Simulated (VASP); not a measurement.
Consider AgI.

```
Ag I
1.0
     4.39533    0.00000    0.00000
     0.00000    4.39533    0.00000
     0.00000    0.00000    6.43139
Ag I
2 2
Direct
  0.00000 0.00000 0.00000
  0.50000 0.50000 0.00000
  0.00000 0.50000 0.70862
  0.50000 0.00000 0.29138
```

Space group P4/nmm; a structure from a database of computed crystals, not necessarily the ambient phase; started from the database structure prototype, which need not be the ambient phase.

Method: DFT, PBE, plane waves, PAW (VASP).

What can the converged valence pseudo-density and electron localisation function tell about the bonding?

Ag–I (2.89 Å): the density is about 0.29 e/Å³ at the midpoint; the ELF is about 0.35 at the midpoint and 0.15 at its lowest between the atoms.

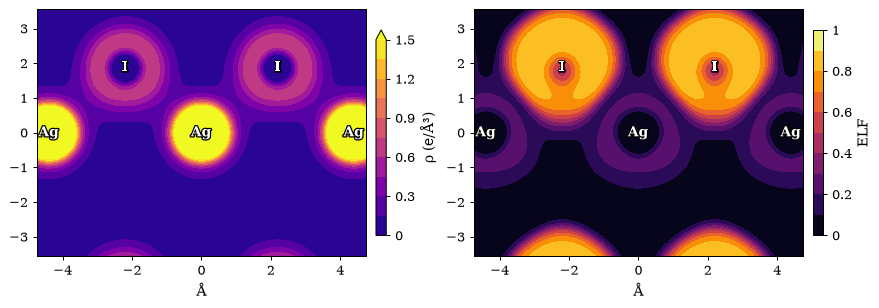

Computed valence pseudo-density and electron localisation function on the (010) plane of the conventional cell, in this order. 

The density is the valence pseudo-density of a PAW calculation; it isn't the true density close to the nuclei.

Time and hardware: the PBE single point behind this (4 atoms in its input) took 93 s of wall time on one MPI rank of Intel Xeon Platinum 8488C. Command: `mpirun -np 1 vasp_std`. The host was shared with other jobs.
